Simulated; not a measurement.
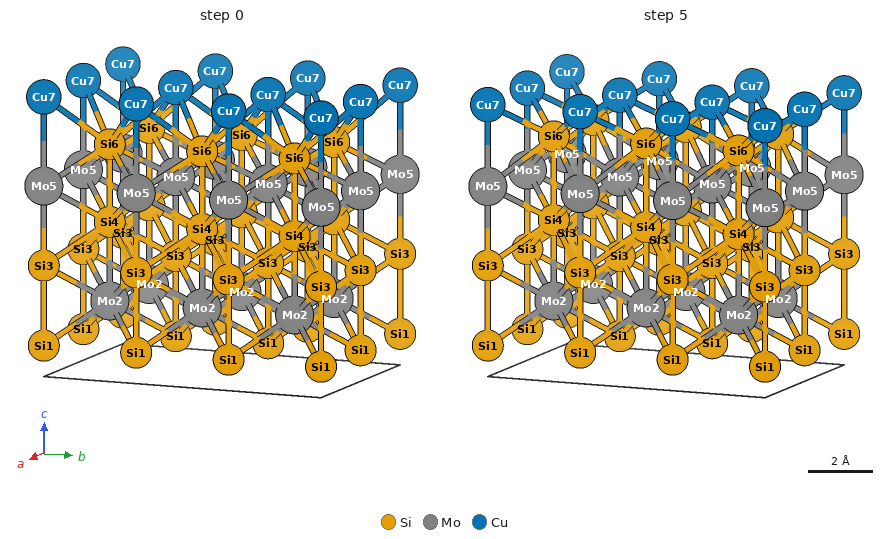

The structure of a slab of composition CuSi4Mo2 (cut from the I4/mmm phase) before (left) and after (right) a constrained relaxation, at one scale.

The picture is a ball-and-stick view of the 2 × 3 repeat of the cell, outlined in the plane, without the vacuum, seen slightly off an axis.

Case: Cu put at a top Mo site. The slab is the (0 0 1) face of Si2Mo with Cu on it. 3 atoms are held fixed.

Method: DFT PBEsol, scalar-relativistic, plane waves, PAW. Set-up: plane-wave cutoff 420 eV; k-point mesh 9 × 9 × 1; occupations gaussian; smearing width 0.1 eV; no spin polarisation; dipole correction; atoms relaxed in a fixed cell; force threshold 0.03 eV/Å; at most 70 steps.

Question: Summarise the run.

Answer: The largest move is that of Si6, 0.25 Å along the normal (+c). Largest moves by element: Si 0.25 Å, Cu 0.25 Å, Mo 0.01 Å. The cell stays as it was. Near-neighbour distances that change, for instance: Si6–Cu7 2.813 → 2.545 Å, Mo5–Cu7 2.875 → 2.639 Å, Si4–Si6 2.500 → 2.694 Å, Mo5–Si6 2.553 → 2.687 Å. Bond angles that change, for instance: Si6–Cu7–Si6 106.6° → 124.8°, Si6–Cu7–Si6 69.1° → 77.6°. Over 4 accepted moves (5 points after the start) the energy falls by 0.403 eV per cell of the calculation. The largest force component left free by the constraints goes from 1.9 to 0.022 eV/Å. 1 step only repeated the SCF at the same geometry.

Limits of the set-up: the periodic images lie only 3.2 Å apart, so the values are limited by the cell's size.

The PBEsol relaxation behind this (7 atoms in its input) took 53 s of wall time on one thread of Intel Xeon Platinum 8559C (Emerald Rapids), with a peak memory of 0.58 GiB. Launch command: `dft run input.yaml --threads 1 --pin off --max-ram 2560MiB --backend cpu --events-out ev --progress --plain --runs-dir out`. The host was shared with other jobs. The program was a development build.
